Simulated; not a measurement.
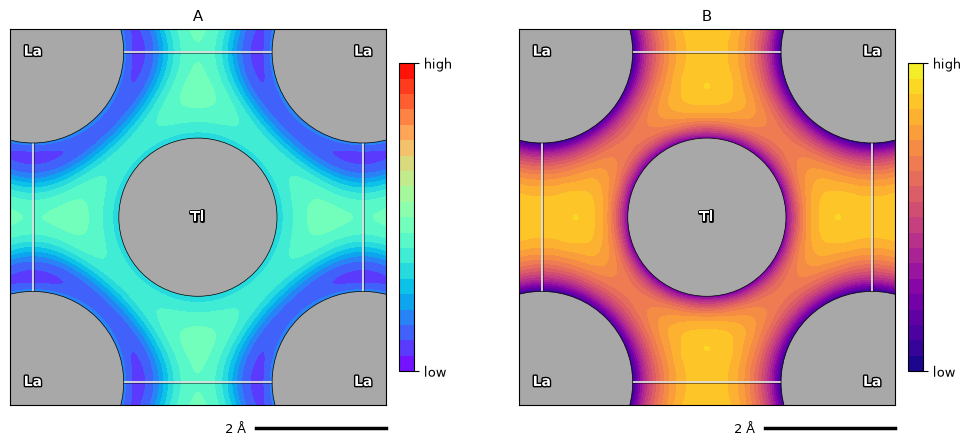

La$_{3}$Tl: 2 fields on the (001) plane of the conventional cell, with unlabelled colour scales. Grey discs cover the atomic cores.

Space group Pm-3m.

The calculation used DFT, PAW plane waves, r2SCAN.

Question: Match the panels to the quantities (electron localisation function and electrostatic potential energy of an electron).

Answer: Panel A: electron localisation function. Panel B: electrostatic potential energy of an electron (low next to the atoms, rising into the space between them). From the grid: La–Tl (3.60 Å): the ELF is about 0.20 at the midpoint; no localised pair shows between them.

Cost: the run behind this (4 atoms in its input) took 30 s on one thread (processor not recorded). The program was a development build.
